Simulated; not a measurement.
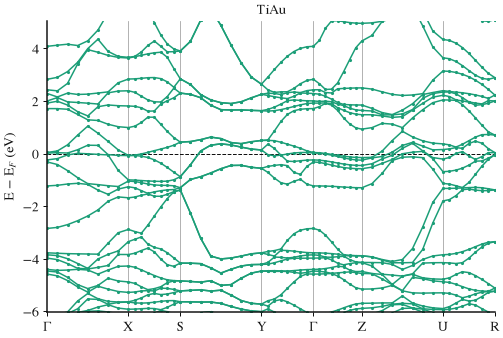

Band structure. Energies are counted from the Fermi level. The path runs straight from each named point to the next.

What lattice type does the k path imply?

A primitive orthorhombic lattice: the path Γ–X–S–Y–Γ–Z–U–R runs through the special points of its Brillouin zone.

The material is TiAu, space group Pmma (No. 51), 4 atoms in the cell; a = 4.62 Å, b = 2.96 Å, c = 4.95 Å, α = 90.00°, β = 90.00°, γ = 90.00°.

Computed with an electronic-structure code: LDA, all-electron LAPW, no spin polarisation, no spin-orbit coupling, 6×9×6 k mesh, Fermi-Dirac smearing of 0.05 eV.

Does this material conduct, going by its bands?

A metal: bands cross the Fermi level along this path.

Spin-orbit coupling is left out, which matters for Au. The cell is at −10 GPa in this functional. The cell is a database's computed one. Bands are joined in order of energy, so crossings between the computed points show as kinks or gaps. In reduced coordinates of the cell that was run, X is (0, −0.5, 0), S is (−0.5, −0.5, 0), Y is (−0.5, 0, 0), Z is (0, 0, −0.5), U is (0, −0.5, −0.5) and R is (−0.5, −0.5, −0.5).

The LDA band structure behind this (4 atoms in its input) took 63 s on 2 threads of Arm Neoverse V1, with a peak memory of 0.85 GiB. Command: `dft run input.yaml --threads 2 --pin off --max-ram 8192MiB --backend cpu --events-out ev --progress --plain --runs-dir out`. The host was shared, and the program was a development build.
